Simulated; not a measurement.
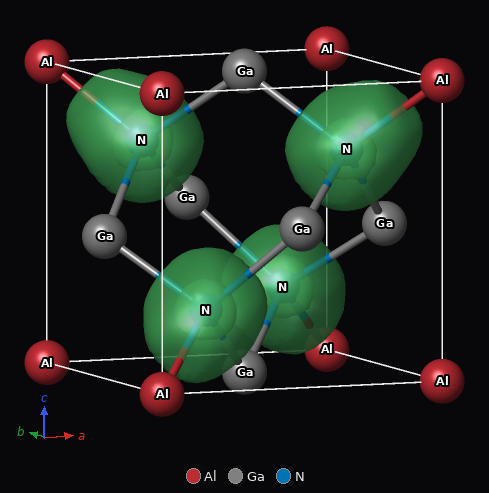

Figure. AlGa₃N₄. Isosurface of the ELF at 0.7 (green), seen slightly off an axis. Core shells and regions of very low density are left out. Sticks mark near contacts.

Space group P-4; a cell that goes back to a database of computed crystals (as listed there, or changed since), not necessarily the ambient phase; not relaxed (largest force 1.1 eV/Å).

Method: DFT PBEsol, scalar-relativistic, plane waves, PAW.

```cif
data_structure
_symmetry_space_group_name_H-M 'P 1'
_symmetry_Int_Tables_number 1
_cell_length_a 4.4676
_cell_length_b 4.4676
_cell_length_c 4.4676
_cell_angle_alpha 90.000
_cell_angle_beta 90.000
_cell_angle_gamma 90.000
_cell_volume 89.17
loop_
_atom_site_label
_atom_site_type_symbol
_atom_site_fract_x
_atom_site_fract_y
_atom_site_fract_z
_atom_site_occupancy
Al1 Al 0.00000 0.00000 0.00000 1
Ga1 Ga 0.50000 0.50000 0.00000 1
Ga2 Ga 0.50000 0.00000 0.52798 1
Ga3 Ga 0.00000 0.50000 0.47202 1
N1 N 0.74638 0.76368 0.24497 1
N2 N 0.76368 0.25362 0.75503 1
N3 N 0.23632 0.74638 0.75503 1
N4 N 0.25362 0.23632 0.24497 1
```

Question: What do the ELF domains correspond to?

Answer: The surface consists of four regions on N in which the atom's valence shell and bonds are merged, counted in one cell of 8 atoms. Regions shared between cells count once.

Values along some short contacts:
Al–N (1.90 Å): the ELF peaks at about 0.90 between the atoms, as expected for a polar covalent bond. Ga–N (1.92 Å): the ELF peaks at about 0.85 in the valence shell of N, 0.6 Å from its nucleus, and is about 0.50 at the midpoint.

Question: Does the calculation give a band gap?

Answer: It is gapped, with a Kohn–Sham gap of 2.3 eV on the k-point mesh (the band edges may lie off the mesh, which would make the gap smaller).

Time and hardware: a run of the PBEsol single point behind this (8 atoms in its input) took 9.6 s of wall time on 2 threads of Arm Neoverse V2, with a peak memory of 0.39 GiB. Launch command: `dft run input.yaml --threads 2 --pin off --max-ram 5120MiB --backend cpu --events-out ev --progress --plain --runs-dir out`. The host was shared with other jobs. The program was a development build.
